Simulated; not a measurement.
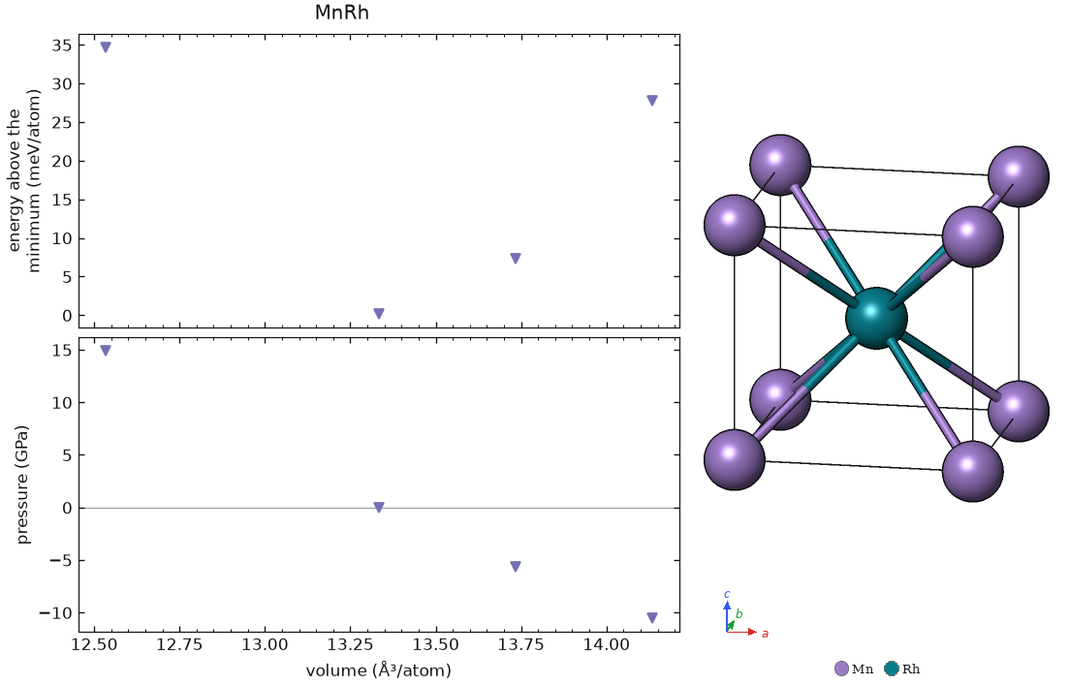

The figure shows the energy above the minimum and pressure against volume for MnRh, space group Pm-3m (No. 221). The conventional cell is drawn beside the plot.

Cell as given: a = 2.988 Å, b = 2.988 Å, c = 2.988 Å, α = 90.00°, β = 90.00°, γ = 90.00°; 2 atoms.

Computed with an electronic-structure code: third-order Birch-Murnaghan fit to density functional energies at scaled volumes of the given relaxed cell, shape and atoms relaxed at each volume (as far as symmetry leaves them free); energies count from the fitted minimum; plane waves with PAW datasets, Γ-centred k mesh. Level: PBEsol, collinear spin. The state reached is ferromagnetic.

```
       setting     value
   wave cutoff    420 eV
        k mesh  14×14×14
   occupations  Gaussian
smearing width    0.1 eV
```

The point at volume 12.934 Å³/atom is left out of the plot. What does the calculation give there?

| volume (Å³/atom) | energy above the minimum (meV/atom) | pressure (GPa) |
| --- | --- | --- |
| 12.934 | 8.1 | 6.71 |

Wall-clock times with 2 atoms in the input, where recorded: PBEsol single point (4 runs), 11 to 13 s each; PBEsol cell relaxation, 27 s. They ran on one thread of Arm Neoverse V2. Each time covers all that its run computed. The hosts were shared with other jobs. The program was a development build.
